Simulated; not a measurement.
A periodic structure is given below.

```
La I
1.0
     3.92920    0.00000    0.00000
    -1.96460    3.40279    0.00000
     0.00000    0.00000    9.71200
La I
2 2
Direct
  0.00000 0.00000 0.00000
  0.00000 0.00000 0.50000
  0.33333 0.66667 0.25000
  0.66667 0.33333 0.75000
```

Q: Characterise the structure given above.

A: The material is LaI. The space group is P6_3/mmc (No. 194); the lattice is primitive hexagonal. The arrangement is known as nickel arsenide (NiAs) type. There are 4 atoms in the cell: 2 La, 2 I. The coordination shell of La holds six I at 3.32 Å. Each I atom has six La in a distorted trigonal prismatic arrangement at 3.32 Å around it. The bonds build a three-dimensional framework.

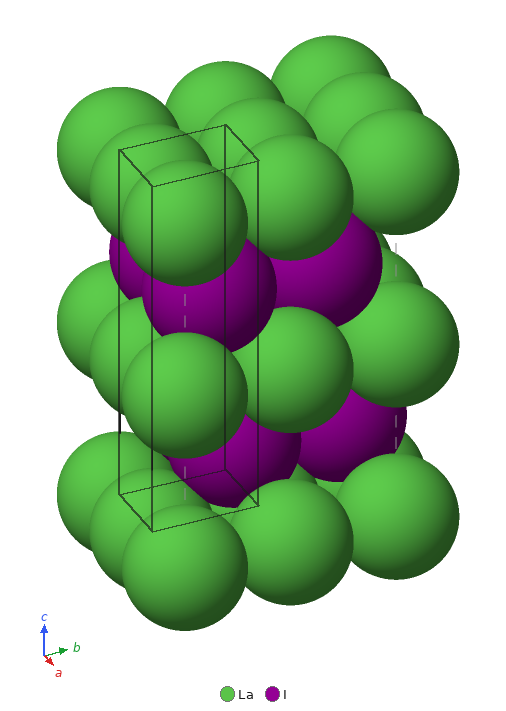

The image is a space-filling drawing of a crystal, viewed slightly off an axis. The drawing covers 2×2×1 cells, and the solid lines enclose one conventional unit cell.

Starting structure: a structure as deposited in the Crystallography Open Database. Earlier steps of the study may have refined or changed the cell and positions. It was run through an electronic-structure code as a DFT input.

Timing: the PBEsol single point with spin-orbit coupling behind this (4 atoms in its input) needed 32 s of wall time on 8 threads of Intel Xeon 6975P-C (Granite Rapids), with a peak memory of 2 GiB. The host was shared, and the program was a development build.
